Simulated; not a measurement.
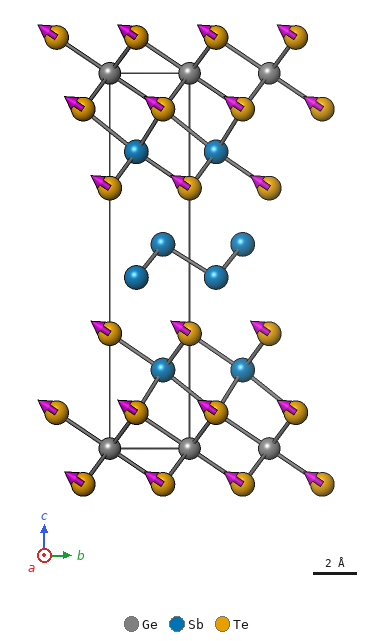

Energy scan for crystalline GeSb$_{4}$Te$_{4}$ (P-3m1), in which the whole Te sublattice is shifted rigidly, towards the nearest copy of atom 1 (Ge) at 3.015 Å, all else fixed. The picture shows the reference cell. The purple arrows give the direction of positive displacement. The picture is a ball-and-stick view of the cell of the calculation, repeated 2 × 2 × 1 with one cell outlined, seen along the a axis.

Theory: DFT PBE, scalar-relativistic, plane waves, PAW. Set-up: plane-wave cutoff 420 eV; k-point mesh 12 × 12 × 2; occupations gaussian; smearing width 0.03 eV; no spin polarisation. Energies (free energies at the smearing named) are counted from the relaxed crystal.

Input file:
```yaml
crystal:
  lattice:
    - [4.3299846501, 0.0, 0.0]
    - [-2.164992325, 3.749876705, 0.0]
    - [0.0, 0.0, 17.6486093019]
  atoms:
    - { symbol: Ge, position: [0.0, 0.0, 0.0] }
    - { symbol: Sb, position: [0.3333333333, 0.6666666667, 0.544099199] }
    - { symbol: Sb, position: [0.6666666667, 0.3333333333, 0.455900801] }
    - { symbol: Sb, position: [0.6666666667, 0.3333333333, 0.7907683509] }
    - { symbol: Sb, position: [0.3333333333, 0.6666666667, 0.2092316491] }
    - { symbol: Te, position: [0.3333333333, 0.6666666667, 0.9045184789] }
    - { symbol: Te, position: [0.6666666667, 0.3333333333, 0.0954815211] }
    - { symbol: Te, position: [0.0, 0.0, 0.6939667137] }
    - { symbol: Te, position: [0.0, 0.0, 0.3060332863] }
basis:
  ecutwfc: 420
kpoints:
  mp_grid: { grid: [12, 12, 2] }
hamiltonian:
  xc: pbe
scf:
  occupations: { method: gaussian, width: 0.03 }
output:
  forces: true
  stress: true
  eigenvalues: true
  write_density: true
  write_potential: true
  elf: true
  volumetric_format: npy
```

Launched with:
```bash
dft run input.yaml --threads 2 --pin off --max-ram 5120MiB --backend cpu --events-out ev --progress --plain --runs-dir out
```

Question: Predict the energy profile (the displacement: −0.100, −0.050, 0.000, 0.025, 0.075 Å).

Answer:
```tsv
displacement (Å)	E − E(ref) (meV/cell)
−0.100	31.1
−0.050	7.6
0.000	0.0
0.025	1.9
0.075	17.3
```

The lowest computed point lies at the displacement 0.00 Å (0.0 meV/cell). A fit over the points gives a curvature at zero of about 6.2 eV/Å² per cell. At the highest point the shortest interatomic distance is 2.92 Å, against 2.94 Å in the reference. The distortion takes the space group from P-3m1 to Cm.

As a plot:

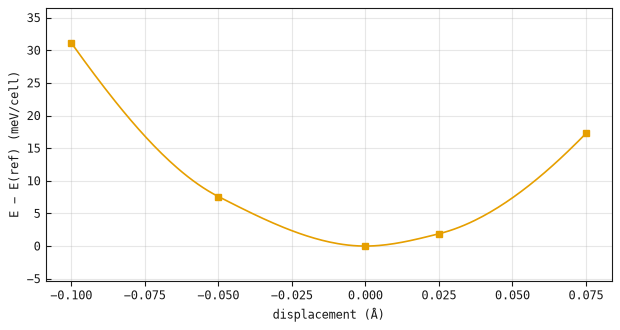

Limits of the set-up: without a dispersion correction the spacing of layers or molecules that only dispersion holds together is unreliable.

Cost: 5 of the runs behind this (PBE single point; inputs of 9 atoms) took 59 s to 2.5 min of wall time each (median 2.3 min), on 2 threads of Intel Xeon at 2.5 GHz (Skylake/Cascade Lake). The hosts were shared with other jobs. The program was a development build.
